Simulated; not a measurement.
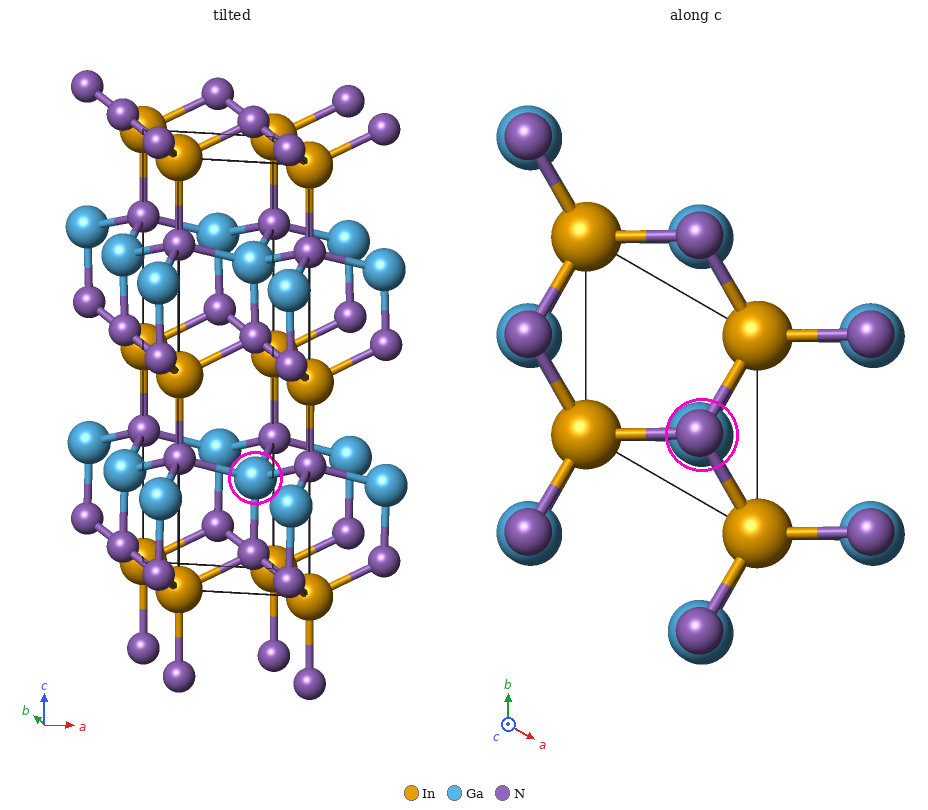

Ball-and-stick drawing of the structure, looking slightly off an axis and along the c axis. The parallelepiped is the unit cell. Atoms outside the box are added where they are bonded to one inside.

Connected in the drawing: Ga–N up to 2.48 Å, In–N up to 2.67 Å (cut-off distances).

The composition is InGaN$_{2}$.

### What is In bonded to?

Four N in a distorted tetrahedral arrangement.

### One atom is circled. What is it, and what surrounds it?

It is a gallium atom, bonded to four N in a distorted tetrahedral arrangement.

### Is the bonded network molecular, chain-like, layered or three-dimensional?

The bonds build a three-dimensional framework.

The model was built from a structure listed in the Materials Project. The cell was then strained or its atoms displaced on purpose. It was set up as input for a calculation with the program.

Time and hardware: the r2SCAN single point behind this (8 atoms in its input) was stopped at its time limit after 2.2 min of wall time on 2 threads of Arm Neoverse V2, with a peak memory of 1.4 GiB. The host was shared with other jobs. The program was a development build.
